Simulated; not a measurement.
This input was run:

```yaml
crystal:
  lattice:
    - [8.27706003, 0.0, 0.0]
    - [0.0, 4.40433797, 2.4810154021]
    - [0.0, -4.40433797, 2.4810154021]
  atoms:
    - { symbol: Si, position: [0.06267094, 0.65976343, 0.33132652] }
    - { symbol: Si, position: [0.56267094, 0.33132652, 0.65976343] }
    - { symbol: Si, position: [0.43732906, 0.65976343, 0.33132652] }
    - { symbol: Si, position: [0.93732906, 0.33132652, 0.65976343] }
    - { symbol: O, position: [0.95668027, 0.96807212, 0.53467447] }
    - { symbol: O, position: [0.5, 0.39658322, 0.39658322] }
    - { symbol: O, position: [0.04331973, 0.53467447, 0.96807212] }
    - { symbol: O, position: [0.75, 0.42638748, 0.73876801] }
    - { symbol: O, position: [0.45668027, 0.53467447, 0.96807212] }
    - { symbol: O, position: [0.25, 0.73876801, 0.42638748] }
    - { symbol: O, position: [0.54331973, 0.96807212, 0.53467447] }
    - { symbol: O, position: [0.0, 0.39658322, 0.39658322] }
hamiltonian:
  xc: pbesol
  pseudopotentials: { kind: paw }
kpoints:
  mp_grid: { grid: [4, 6, 6] }
  band_path:
    path:
      - [[0.0, 0.0, 0.0], [0.0, 0.3293300366, 0.3293300366], [0.0, 0.0, 0.5], [0.5, 0.0, 0.5], [0.5, 0.3293300366, 0.3293300366], [0.5, 0.0, 0.0], [0.0, 0.0, 0.0], [0.0, -0.5, 0.5], [0.0, -0.3293300366, 0.6706699634], [0.5, -0.3293300366, 0.6706699634], [0.5, -0.5, 0.5], [0.0, -0.5, 0.5]]
      - [[0.5, 0.0, 0.0], [0.5, -0.5, 0.5]]
    npoints: 10
scf:
  occupations: { method: fermi_dirac, width: 0.05 }
  n_extra_bands: 30
output:
  forces: true
  stress: true
  eigenvalues: true
  fatbands: false
```

System: SiO$_{2}$, space group Ama2, 12 atoms in the primitive cell.

Computed with an electronic-structure code: PBEsol, built-in PAW, no spin polarisation, no spin-orbit coupling, 4×6×6 k mesh, 420 eV cutoff, Fermi-Dirac smearing of 0.05 eV.

What does the calculation give for the electronic structure? The path is Γ–X–S–R–A–Z–Γ–Y–X1–A1–T–Y|Z–T.

The material is gapped. The gap along this path is 5.78 eV and direct: both edges lie at Γ. At Y the top valence band lies only 0.07 eV lower. The top valence level at Γ is a single band, not degenerate (spin aside). The next level lies only 0.11 eV lower. The top valence band spans 0.4 eV and the lowest conduction band 3.0 eV. The direct gaps are 8.86 eV at X, 9.20 eV at A1 and 8.10 eV at Y.

The PAW data sets were made with another functional. LDA, GGA and most meta-GGA functionals understate gaps. The usual form of SiO2 is α-quartz. In reduced coordinates of the cell that was run, X is (0, 0.329, 0.329), S is (0, 0, 0.5), R is (0.5, 0, 0.5), A is (0.5, 0.329, 0.329), Z is (0.5, 0, 0), Y is (0, −0.5, 0.5), X1 is (0, −0.329, 0.671), A1 is (0.5, −0.329, 0.671) and T is (0.5, −0.5, 0.5).

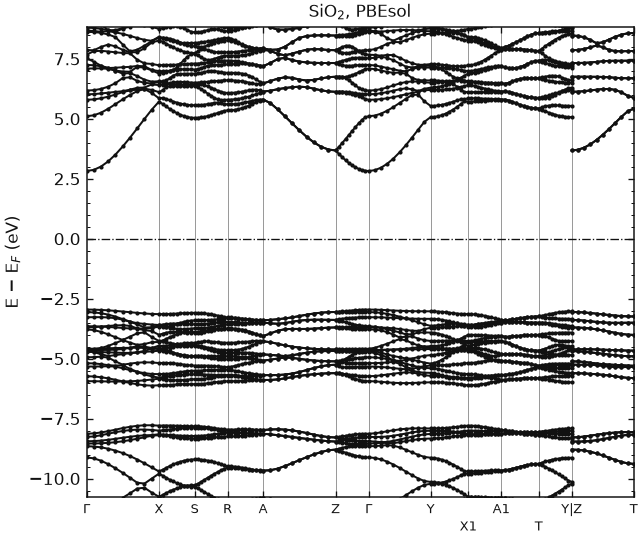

Band structure. Energies are counted from the Fermi level.

Run time: the PBEsol band structure behind this (12 atoms in its input) took 38 s on 4 threads of Arm Neoverse V1, with a peak memory of 0.98 GiB. Command: `dft run input.yaml --threads 4 --pin off --max-ram 11264MiB --backend cpu --events-out ev --progress --plain --runs-dir out`. The host was shared with other jobs. The program was a development build.
